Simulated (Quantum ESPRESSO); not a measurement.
**Run report: Al, geometry relaxation**

Al (2 atoms in the cell), computed with Kohn-Sham DFT of a periodic cell, PW91, unnamed-code NC SR PBE (Quantum ESPRESSO 7.5).

The structure derives from an entry of the Crystallography Open Database. The run did not end well.

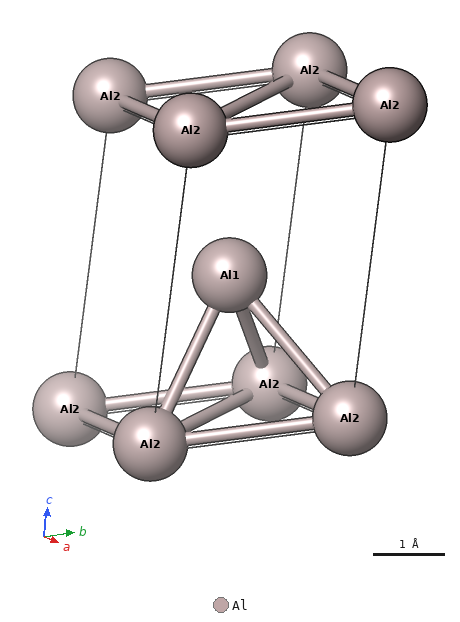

Fig. 1: The starting structure (ball-and-stick view of the cell of the calculation, seen slightly off an axis; atoms are numbered from 1 in the order of the input). An atom can appear more than once, as a periodic image.

Input
```python
import numpy as np
from ase.calculators.espresso import Espresso, EspressoProfile
from ase.io import read

atoms = read('POSCAR')

input_data = {
    'control': {'calculation': 'scf', 'prefix': 'pwscf', 'outdir': './tmp', 'tprnfor': True, 'tstress': True, 'disk_io': 'low', 'nstep': 30},
    'system': {'ecutwfc': 40.0, 'nbnd': 8, 'input_dft': 'pw91', 'occupations': 'smearing', 'smearing': 'gaussian', 'degauss': 0.00999582},
    'electrons': {'conv_thr': 4e-10, 'electron_maxstep': 75, 'mixing_beta': 2.0, 'mixing_ndim': 1},
}
pseudopotentials = {'Al': 'Al.upf'}
profile = EspressoProfile(command='pw.x', pseudo_dir='pseudo')
dft = Espresso(profile=profile, input_data=input_data, pseudopotentials=pseudopotentials, kpts=(11, 11, 6), koffset=(0, 0, 0))
atoms.calc = dft

from ase.optimize import BFGSLineSearch
done = BFGSLineSearch(atoms, trajectory='opt.traj').run(fmax=0.02, steps=30)
print('converged', done)
print(f'energy {atoms.get_potential_energy():.8f} eV')
print('forces (eV/A)')
print(np.round(atoms.get_forces(), 6))
print('stress (eV/A^3, Voigt)')
print(np.round(atoms.get_stress(), 8))
print(f'Fermi level {dft.get_fermi_level():.4f} eV')
```

File POSCAR
```
Al
1.0
    0.0000000000     -2.0239800000     -2.0239800000
   -2.0239800000      0.0000000000     -2.0239800000
    2.0239800000      2.0239800000     -4.0479600000
Al
2
Direct
    0.5272651700      0.4928495500      0.4746261800
    0.9727348300      0.0071504500      0.0253738200
```

Run on 1 thread of Intel Xeon (Granite Rapids), 16 GiB of memory available, shared host.

Launch command:
```bash
OMP_NUM_THREADS=1 python run.py
```

What the run reported

```json
{"quantity": "outcome", "value": "stopped at the time limit"}
{"quantity": "space group (tolerance 0.01 Å)", "value": "P-1 (2)"}
{"quantity": "final volume", "value": "33.16 Å³"}
{"quantity": "wall time", "value": "6.7 min"}
{"quantity": "peak memory", "value": "0.15 GiB"}
```

What went wrong

Some settings of this run were drawn to be unusual or wrong (mixing_beta set to 2.0; mixing_ndim set to 1). The run was cut off by its time limit, so the output is incomplete. Further notes kept with the run: potentials made for another functional; negative rho. Points of doubt noted for this run: potentials made for another functional.
